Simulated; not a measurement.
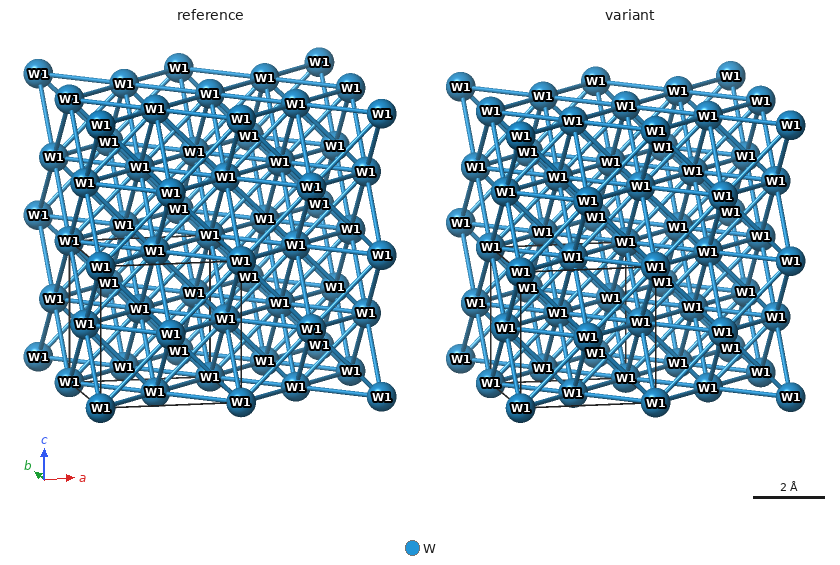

Left: a symmetric starting cell of W. Right: the same structure after one change, at the same scale. A ball-and-stick model of the conventional cell (4 times the calculation's cell), repeated 2 × 2 × 2 with one cell outlined, seen slightly off an axis. Lengths and directions refer to the drawn axes.

Level of theory: DFT PBE, scalar-relativistic, plane waves, PAW. (plane-wave cutoff 420 eV; k-point mesh 18 × 18 × 18; occupations gaussian; smearing width 0.1 eV; no spin polarisation)

### What was changed?

All lengths are scaled by −3.9 % (volume −11.3 %), the atoms keeping their fractional coordinates. No relaxation follows. The starting cell wasn't computed here and needn't be at equilibrium, so the pressure needn't be due to the change alone.

### What does the change do?

The pressure is 36.0 GPa (not all of it need come from the change, since the unchanged cell can be under pressure at this level too). All forces vanish by symmetry. Some distances before and after: W–W 2.871 → 2.758 Å. The space group stays Fm-3m (No. 225).

Run time: the PBE single point behind this took 2.7 s of wall time on one thread (processor not recorded). The command was `dft run input.yaml --threads 1 --pin off --max-ram 1331MiB --backend cpu --events-out ev --progress --plain --runs-dir out`. The program was a development build.
